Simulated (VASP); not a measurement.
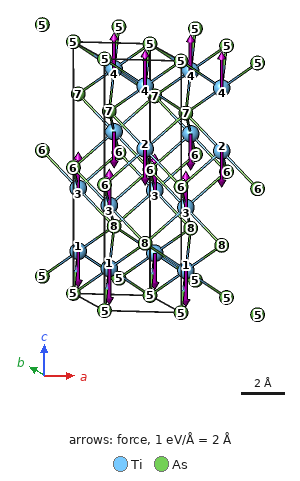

Starting geometry of crystalline TiAs (set up in P6_3/mmc) with the computed forces as purple arrows. The picture is a ball-and-stick view of the cell of the calculation, repeated 2 × 2 × 1 with one cell outlined, seen slightly off an axis.

The run lets cell and atoms move.

Level of theory: Kohn-Sham DFT of a periodic cell, PBEsol, VASP PAW PBE potentials, recommended (VASP).

Input file:
```
SYSTEM = TiAs
PREC = Accurate ; ENCUT = 600
EDIFF = 1E-6 ; ISMEAR = 1
SIGMA = 0.1 ; LREAL = .FALSE.
LASPH = .TRUE. ; NELM = 80
ALGO = Normal ; ISIF = 3
LWAVE = .FALSE. ; LCHARG = .FALSE.
GGA = PS ; IBRION = 2
NSW = 90 ; EDIFFG = -0.01
KPAR = 2
```

Run as
```bash
cat potpaw_PBE.64/Ti_sv/POTCAR potpaw_PBE.64/As/POTCAR > POTCAR
mpirun -np 2 vasp_std > vasp.out
```

Is this structure relaxed? If not, where do the atoms go?

It isn't relaxed: the largest force vector, on Ti atoms, is 0.91 eV/Å. The atoms end up moving mostly along the starting forces (cosine between the two patterns 1.00). The largest moves relative to the cell, 0.094 Å, are those of Ti1, Ti2, Ti3 and Ti4. Ti3 goes along +c. As stays in place. The drawn cell changes as follows: a = b 3.650 → 3.600 Å (−1.4 %), c 12.300 → 11.981 Å (−2.6 %); the volume changes by −5.3 %. Near-neighbour distances that change, for instance: Ti1–Ti3 3.075 → 3.184 Å, Ti2–Ti4 3.075 → 3.184 Å, Ti1–As5 2.609 → 2.508 Å, Ti1–As8 2.609 → 2.618 Å. Bond angles that change, for instance: As6–Ti3–As8 180.0° → 176.6°, Ti2–As6–Ti2 88.8° → 91.7°, As6–Ti3–As6 88.8° → 91.7°. The space group stays P6_3/mmc (No. 194). After 8 geometry steps the energy has fallen by 45.1 meV per atom. The largest force component goes from 0.91 to 0.0039 eV/Å. The pressure goes from −5.69 to 0.00 GPa.

The PBEsol cell relaxation behind this (8 atoms in its input) took 9.8 min on 2 MPI ranks of Intel Xeon 6975P-C (Granite Rapids). The host was shared with other jobs, which can slow a run.
